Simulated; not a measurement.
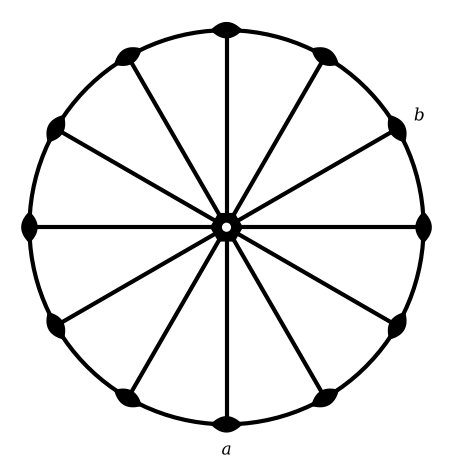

Stereographic projection: heavy lines are mirror planes (a heavy rim: a mirror in the plane of the page); lens, triangle, square and hexagon are 2-, 3-, 4- and 6-fold axes, a lens in an open square is −4, a triangle in an open hexagon −6; thin dashed diameters join the ends of axes that lie in the page; a small open circle marks inversion. The c axis points at the viewer. Computed from the symmetry operations of a computed or model structure of composition TaS2.

**Name the crystal class.**

6/mmm (D6h), order 24, hexagonal system: one sixfold axis, six twofold axes, seven mirror planes, an inversion centre.

**Can such a crystal be piezoelectric, pyroelectric or chiral?**

It is centrosymmetric, so neither piezoelectric nor pyroelectric; it is not chiral.

Time and hardware: the PBEsol cell relaxation behind this (6 atoms in its input) took 52 s (wall time) on one thread (processor not recorded). The program was a development build.
